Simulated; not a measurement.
**Geometry relaxation, with input and output: V3Se4 (part 3 of 3)**

Continued. System: V3Se4 (C2/m, 7 atoms in the cell). Method: DFT PBE, scalar-relativistic, plane waves, PAW, spin-polarised; cutoff 420 eV, 6×6×4 k-mesh, Gaussian smearing of 0.1 eV, collinear spins. The structure derives from an entry of the Crystallography Open Database. It belongs to a series of runs on one base structure; here: structure reported for this formula (C2/m, No. 12).

Geometry of the input (Å; fractional positions):
```
6.6235  -1.7315  0.0000
6.6235  1.7315  0.0000
-2.7381  0.0000  5.5671
V  0.0000  0.0000  0.0000
V  0.2558  0.2558  0.3070
V  0.7442  0.7442  0.6930
Se 0.6386  0.6386  0.9751
Se 0.3614  0.3614  0.0249
Se 0.1090  0.1090  0.4503
Se 0.8910  0.8910  0.5497
```

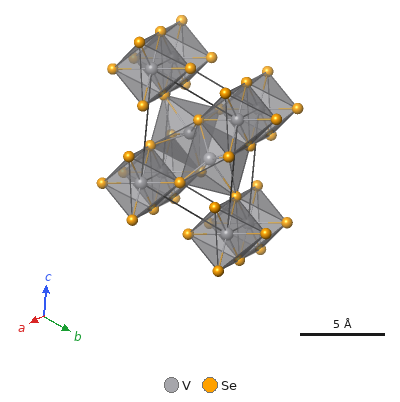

Figure 1. The geometry at step 4 of the log (polyhedral view of the reduced cell, seen slightly off an axis; polyhedra are completed across the faces of the cell).

Trajectory as extended XYZ (Å, eV, eV/Å), 7 frames, from step=1 to step=7
```
7
Lattice="6.6235 -1.7315 0.0000 6.6235 1.7315 0.0000 -2.7381 0.0000 5.5671" Properties=species:S:1:pos:R:3:forces:R:3 step=1 energy=-30618.57806 pressure_GPa=-1.19
V     0.0000    0.0000    0.0000    0.0000   0.0000   0.0000
V     2.5480    0.0000    1.7091   -0.3865   0.0000   0.6377
V     7.9609    0.0000    3.8580    0.3865   0.0000  -0.6377
Se    5.7896    0.0000    5.4284    0.1521   0.0000   0.0295
Se    4.7193    0.0000    0.1386   -0.1521   0.0000  -0.0295
Se    0.2109    0.0000    2.5069    0.1659   0.0000   0.1010
Se   10.2979    0.0000    3.0602   -0.1659   0.0000  -0.1010
7
Lattice="6.5824 -1.6861 0.0230 6.5824 1.6861 0.0230 -2.7018 0.0000 5.5973" Properties=species:S:1:pos:R:3:forces:R:3 step=2 energy=-30618.64308 pressure_GPa=0.66
V     0.0000    0.0000    0.0000    0.0000   0.0000   0.0000
V     2.4964    0.0000    1.8250    0.0915   0.0000   0.0617
V     7.9667    0.0000    3.8183   -0.0915   0.0000  -0.0617
Se    5.8440    0.0000    5.5131   -0.4547   0.0000   0.0740
Se    4.6190    0.0000    0.1302    0.4547   0.0000  -0.0740
Se    0.1595    0.0000    2.5110    0.1694   0.0000   0.0743
Se   10.3036    0.0000    3.1323   -0.1694   0.0000  -0.0743
7
Lattice="6.6613 -1.7013 0.0346 6.6613 1.7013 0.0346 -2.7247 0.0000 5.5525" Properties=species:S:1:pos:R:3:forces:R:3 step=3 energy=-30618.68233 pressure_GPa=0.16
V     0.0000    0.0000    0.0000    0.0000   0.0000   0.0000
V     2.5299    0.0000    1.8063   -0.0474   0.0000   0.0917
V     8.0679    0.0000    3.8153    0.0474   0.0000  -0.0917
Se    5.8752    0.0000    5.4853    0.0001   0.0000  -0.0102
Se    4.7227    0.0000    0.1363   -0.0001   0.0000   0.0102
Se    0.1997    0.0000    2.5066   -0.0201   0.0000   0.0734
Se   10.3982    0.0000    3.1151    0.0201   0.0000  -0.0734
7
Lattice="6.6720 -1.7024 0.0402 6.6720 1.7024 0.0402 -2.7244 0.0000 5.5436" Properties=species:S:1:pos:R:3:forces:R:3 step=4 energy=-30618.68418 pressure_GPa=0.15
V     0.0000    0.0000    0.0000    0.0000   0.0000   0.0000
V     2.5294    0.0000    1.8156   -0.0051   0.0000  -0.0094
V     8.0903    0.0000    3.8084    0.0051   0.0000   0.0094
Se    5.8878    0.0000    5.4862   -0.0015   0.0000  -0.0058
Se    4.7318    0.0000    0.1379    0.0015   0.0000   0.0058
Se    0.1997    0.0000    2.5093   -0.0276   0.0000   0.0419
Se   10.4199    0.0000    3.1147    0.0276   0.0000  -0.0419
7
Lattice="6.6801 -1.7020 0.0271 6.6801 1.7020 0.0271 -2.7387 0.0000 5.5481" Properties=species:S:1:pos:R:3:forces:R:3 step=5 energy=-30618.68395 pressure_GPa=0.06 accepted=F
V     0.0000    0.0000    0.0000    0.0000   0.0000   0.0000
V     2.5188    0.0000    1.8061    0.0422   0.0000   0.0406
V     8.1026    0.0000    3.7963   -0.0422   0.0000  -0.0406
Se    5.8807    0.0000    5.4728    0.0036   0.0000  -0.0092
Se    4.7407    0.0000    0.1296   -0.0036   0.0000   0.0092
Se    0.1921    0.0000    2.5178    0.0175   0.0000  -0.0118
Se   10.4293    0.0000    3.0845   -0.0175   0.0000   0.0118
7
Lattice="6.6752 -1.7033 0.0354 6.6752 1.7033 0.0354 -2.7297 0.0000 5.5492" Properties=species:S:1:pos:R:3:forces:R:3 step=6 energy=-30618.68455 pressure_GPa=-0.03
V     0.0000    0.0000    0.0000    0.0000   0.0000   0.0000
V     2.5261    0.0000    1.8143   -0.0023   0.0000  -0.0002
V     8.0946    0.0000    3.8057    0.0023   0.0000   0.0002
Se    5.8855    0.0000    5.4857   -0.0022   0.0000  -0.0006
Se    4.7352    0.0000    0.1343    0.0022   0.0000   0.0006
Se    0.1963    0.0000    2.5157   -0.0003   0.0000   0.0012
Se   10.4244    0.0000    3.1044    0.0003   0.0000  -0.0012
7
Lattice="6.6752 -1.7033 0.0354 6.6752 1.7033 0.0354 -2.7297 0.0000 5.5492" Properties=species:S:1:pos:R:3:forces:R:3 step=7 energy=-30618.68433 pressure_GPa=-0.03
V     0.0000    0.0000    0.0000    0.0000   0.0000   0.0000
V     2.5261    0.0000    1.8143   -0.0023   0.0000  -0.0002
V     8.0946    0.0000    3.8057    0.0023   0.0000   0.0002
Se    5.8855    0.0000    5.4857   -0.0022   0.0000  -0.0006
Se    4.7352    0.0000    0.1343    0.0022   0.0000   0.0006
Se    0.1963    0.0000    2.5157   -0.0003   0.0000   0.0012
Se   10.4244    0.0000    3.1044    0.0003   0.0000  -0.0012
```

Results in brief

| quantity | value |
| --- | --- |
| outcome | converged |
| space group (tolerance 0.01 Å) | C2/m (12) |
| electrons treated | 103 |
| free energy | −30618.6843 eV |
| Fermi energy | 12.744 eV |
| gap on the k-point mesh | none (metallic) |
| net moment of the cell | 2.04 μB |
| integrated absolute moment | 2.50 μB |
| pressure | −0.03 GPa |
| final volume | 126.52 Å³ |
| largest force (length of the vector) at the end | 0.002 eV/Å |
| final cell | a = 6.889 Å, b = 6.889 Å, c = 6.184 Å, α = 115.03°, β = 115.03°, γ = 28.63° |
| hardware | 4 threads of Intel Xeon (Granite Rapids), 192 GiB of memory available, shared host |
| wall time | 56 s (CPU time 3.6 min) |
| peak memory | 1 GiB |
